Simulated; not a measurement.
EuAgAs (space group P6_3/mmc, No. 194). Coordinates: a calculation's input that goes back to an entry of the Crystallography Open Database (an earlier step may have relaxed or displaced it).

```cif
data_structure
_symmetry_space_group_name_H-M 'P6_3/mmc'
_symmetry_Int_Tables_number 194
_cell_length_a 4.5160
_cell_length_b 4.5160
_cell_length_c 8.1070
_cell_angle_alpha 90.000
_cell_angle_beta 90.000
_cell_angle_gamma 120.000
_cell_volume 143.19
loop_
_atom_site_label
_atom_site_type_symbol
_atom_site_symmetry_multiplicity
_atom_site_Wyckoff_symbol
_atom_site_fract_x
_atom_site_fract_y
_atom_site_fract_z
_atom_site_occupancy
Eu1 Eu 2 a 0.00000 0.00000 0.00000 1
Ag1 Ag 2 d 0.33333 0.66667 0.75000 1
As1 As 2 c 0.33333 0.66667 0.25000 1
```

Bonds are taken as Ag–As below 2.9 Å; Eu is left out of the net, as the electropositive filling of the structure; no other contact counts. Simplification: prune 0- and 1-connected atoms, fold 2-connected ones into links.

Derive the underlying net.

The result is a uninodal 3-connected, two-periodic (layers) net: Ag and As are 3-connected nodes. It is the hcb net, known from graphene. The layers lie parallel to (001).

| node | links | point symbol | coordination sequence |
| --- | --- | --- | --- |
| Ag and As | 3 | 6^3 | 3 6 9 12 15 |

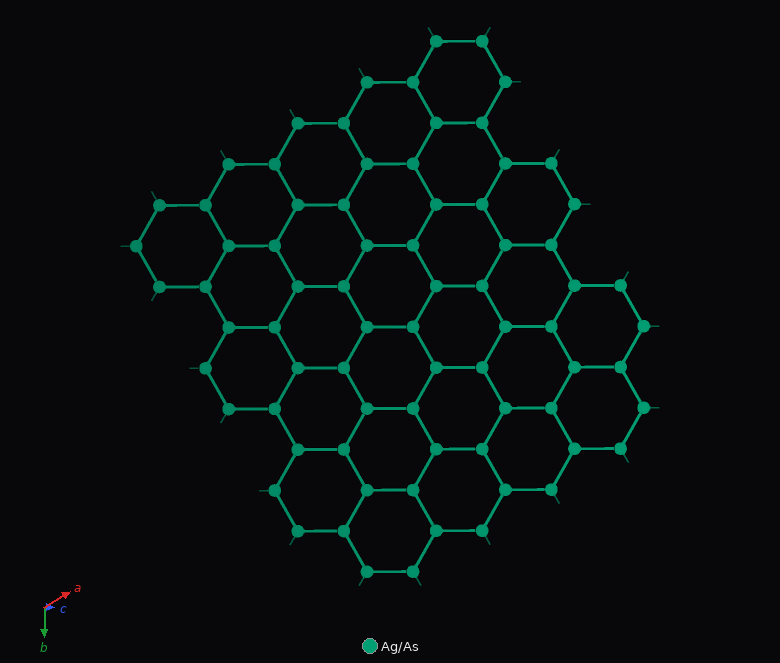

Nodes are coloured by topological kind. One layer is drawn. Edges to nodes outside the piece are drawn as stubs.

Time and hardware: the run behind this (6 atoms in its input) took 6.2 min of wall time on 2 threads (processor not recorded). The program was a development build.
